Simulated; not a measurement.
# A series of single points on Re

System: Re (P6₃/mmc, 2 atoms in the cell).
Method: DFT, PBE, all-electron LAPW, scalar-relativistic, no spin polarisation.

The 6 runs differ only in the geometry, by a strain of the cell at fixed fractional positions. Against run 4, the strain is εzz = η. The structure derives from an entry of the Crystallography Open Database.

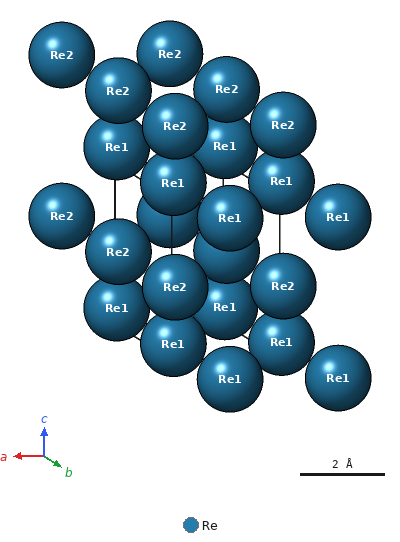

Figure 1. The structure of run 4 (spheres-only view of the cell of the calculation, repeated 2 × 3 × 2, seen at an oblique angle; atoms are numbered from 1 in the order of the input).

**Input of run 4**
```yaml
crystal:
  lattice:
    - [2.6029010724, 0.0, 0.0]
    - [-1.3014505362, 2.2541784522, 0.0]
    - [0.0, 0.0, 4.20362]
  atoms:
    - { symbol: Re, position: [0.3333333333, 0.6666666667, 0.25] }
    - { symbol: Re, position: [0.6666666667, 0.3333333333, 0.75] }
kpoints:
  mp_grid: { grid: [14, 14, 8] }
  band_path:
    path:
      - [0.0, 0.0, 0.0]
      - [0.5, 0.0, 0.0]
      - [0.3333333333, 0.3333333333, 0.0]
      - [0.0, 0.0, 0.0]
      - [0.0, 0.0, 0.5]
      - [0.5, 0.0, 0.5]
      - [0.3333333333, 0.3333333333, 0.5]
      - [0.0, 0.0, 0.5]
      - [0.5, 0.0, 0.5]
    npoints: 5
scf:
  occupations: { method: fermi_dirac, width: 0.05 }
hamiltonian:
  xc: pbe
  pseudopotentials: { kind: all_electron, lapw: { basis_error: 0.00025 } }
output:
  forces: true
  stress: true
  eigenvalues: true
```

Command:
```bash
dft run input.yaml --threads 1 --pin off --max-ram 3072MiB --backend cpu --events-out ev --progress --plain --runs-dir out
```

Lattice vectors (Å) and fractional positions of run 4:
```
   2.602901    0.000000    0.000000
  -1.301451    2.254178    0.000000
   0.000000    0.000000    4.203620
Re  0.333333  0.666667  0.250000
Re  0.666667  0.333333  0.750000
```

Run 3 differs from it as follows:
```diff
-    - [0.0, 0.0, 4.20362]
+    - [0.0, 0.0, 4.12038]
```

**Results, with one run withheld**

```csv
run,strain parameter η (%),"free energy per atom, from the lowest run given (meV)",pressure (GPa)
1,−3.9604,552.78,140.28
2,−2.9703,433.73,131.11
3,−1.9802,?,?
4,0.0000,143.37,106.27
5,0.9901,67.02,98.89
6,1.9802,0.00,91.92
```

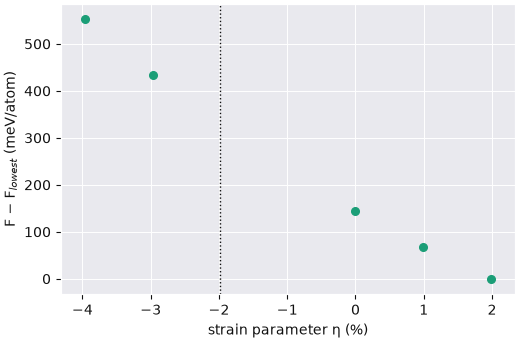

Figure 2. Free energy per atom of the runs given; the dotted line marks run 3.

What should run 3 give?

A cubic polynomial in the coordinate, fitted to the 5 runs given, misses them by at most 0.01 meV per atom. With x = η + 0.7921, it reads F = 211.52 − 90.137 x + 5.2513 x² − 0.093414 x³ (meV per atom). At run 3 it gives 326.18 meV per atom, and the run itself gives 326.03. The fit has no minimum inside this range.

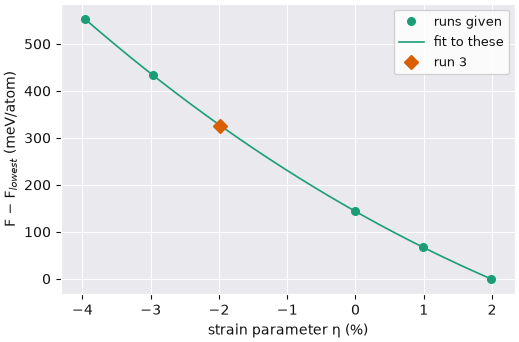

Figure 3. The fit and the withheld run.

**Output, shortened to warnings, some set-up lines, iterations and results (run 3)**
```
Basis set: ecut = 393.28654816510704 eV, 415 PW (Γ), exchange–correlation at level 2
Symmetry: 24 space group operations
k-points: 120 of 1568
Initial density: superposition of atomic densities (chi_scale 0.1, normalization cell)
[...]
SCF iter   1: F=—  HF=-908304.341980 eV  |F-HF|=—  |Δ(HF+E_count)|=         —  Δρ=3.11e-2  dr2=9.52e-2  ethr=1.05e-4  ⟨swp⟩=3.0  Hψ=40229  notcnv=0
SCF iter   2: F=—  HF=-908304.115887 eV  |F-HF|=—  |Δ(HF+E_count)|=   2.26e-1  Δρ=1.54e-2  dr2=2.99e-2  ethr=1.05e-4  ⟨swp⟩=2.0  Hψ=20039  notcnv=0
SCF iter   3: F=—  HF=-908304.099823 eV  |F-HF|=—  |Δ(HF+E_count)|=   1.61e-2  Δρ=9.94e-3  dr2=1.43e-2  ethr=3.32e-5  ⟨swp⟩=2.0  Hψ=19009  notcnv=0
SCF iter   4: F=—  HF=-908304.097311 eV  |F-HF|=—  |Δ(HF+E_count)|=   2.51e-3  Δρ=5.08e-3  dr2=4.54e-3  ethr=1.59e-5  ⟨swp⟩=2.0  Hψ=19009  notcnv=0
SCF iter   5: F=—  HF=-908304.097254 eV  |F-HF|=—  |Δ(HF+E_count)|=   5.78e-5  Δρ=1.09e-3  dr2=2.34e-4  ethr=2.60e-7  ⟨swp⟩=2.0  Hψ=32256  notcnv=0
SCF iter   6: F=—  HF=-908304.097265 eV  |F-HF|=—  |Δ(HF+E_count)|=   1.10e-5  Δρ=2.63e-4  dr2=1.15e-5  ethr=2.60e-7  ⟨swp⟩=2.0  Hψ=19008  notcnv=0
SCF iter   7: F=—  HF=-908304.097264 eV  |F-HF|=—  |Δ(HF+E_count)|=   3.42e-7  Δρ=6.29e-5  dr2=9.37e-7  ethr=1.28e-8  ⟨swp⟩=2.0  Hψ=19008  notcnv=0
SCF iter   8: F=-908304.097264 eV  HF=-908304.097264 eV  |F-HF|=1.89e-8  |Δ(HF+E_count)|=   1.68e-7  Δρ=1.71e-5  dr2=5.62e-8  ethr=1.04e-9  ⟨swp⟩=2.0  Hψ=19008  notcnv=0
SCF 1 converged in 8 iterations: F = -908304.097264 eV  dr2 = 5.62e-8
NSCF: frozen V_eff on 41 k-points
SCF converged after 8 iterations
Free energy (F): -908304.097264 eV
Harris-Foulkes:  -908304.097264 eV  (|F-HF|=1.89e-8)
Internal energy: -908304.085722 eV  (E = F + TS)
E sigma→0 (E₀):  -908304.091493 eV
Entropy (-TS):   -0.011542 eV (-5.771 meV/atom)
Fermi energy:    38.269562 eV
--- Per-component energies (eV) ---
  E_band       = -8719.908291
  E_kinetic    = 1020732.721009
  E_xc         = -18100.330728
  E_electrostatic = -1910936.476002  (all electrons and nuclei)
  E_smearing   = -0.011542  (= −TS)
  E_closure    = 0.000000  (closes the sum)
  E_atoms      = -908282.845560  (free atoms, spherical and without spin; not in F)
  Σ components = -908304.097264   (vs F -908304.097264, Δ=0.00e0)
  Basis errors (estimates in eV, not in F): energy 5.7e-5 per atom: plane waves 4.7e-5 (2.4e-5 summed), levels above the bands 3.2e-139, relativity 1.7e-8, radial functions 9.9e-6, core shells 1.2e-7; eigenvalues (radial functions only) 1.1e-6; not estimated: angular momenta, meshes, grids; target …
--- Forces (eV/Å), atoms counted from 1 ---
  atom   1  Re    -0.00000000     0.00000000     0.00000000
  atom   2  Re     0.00000000    -0.00000000     0.00000000
  max |Σ_I F_I| component: 9.25e-18 eV/Å
--- Stress (GPa, compression-positive) ---
      116.644508       0.000000       0.000000
       -0.000000     116.644508       0.000000
        0.000000       0.000000     133.939527
  P = ⅓ Tr σ = 122.4095 GPa (1224.095 kbar)
```

Notes: Spin–orbit coupling is left out, which matters for Re.

Run times: 6 timed runs behind this (inputs of 2 atoms) needed 53 to 58 s of wall time each (median 55 s), on one thread of Intel Xeon Platinum 8488C (Sapphire Rapids). The hosts were shared, and the program was a development build.
